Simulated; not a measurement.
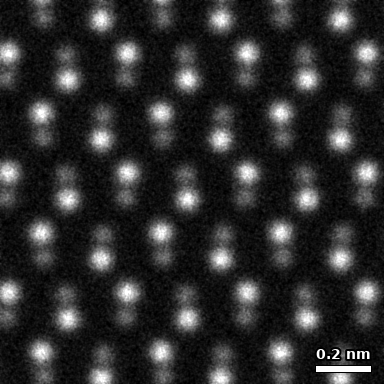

Z-contrast image of CoSi (P2_13, No. 198) along [001]. Simulation: incoherent imaging, intensity Z^1.7 per atom, probe width 0.59 Å, thin sample. The probe carries 15 % of its weight in a tail 2.5 times as wide. The display is stretched by a gamma of 0.8; percentages refer to the linear signal. Shot noise was added. Atomic positions: the geometry given to an electronic-structure calculation, possibly off equilibrium.

> Describe what the image shows.

The columns repeat on a rectangular net of 4.44 × 4.44 Å (plane group p2gg). The brightest columns hold 1 Co per repeat; in falling brightness follow 1 Si (about 35 %). Brightness is counted from the darkest point of the image. The closest visible columns (Co and Si) are 0.90 Å apart in projection. Along the beam the structure repeats every 4.44 Å (by the cell; the image doesn't show it).

| column | atoms along the beam per repeat | peak brightness |
| --- | --- | --- |
| Co | 1 Co | 100 % |
| Si | 1 Si | 35 % |

The run behind this (8 atoms in its input) took 8.7 s of wall time on 2 threads of Arm Neoverse V1, with a peak memory of 0.36 GiB. Command: `dft run input.yaml --threads 2 --pin off --max-ram 5120MiB --backend cpu --events-out ev --progress --plain --runs-dir out`. The host was shared, and the program was a development build.
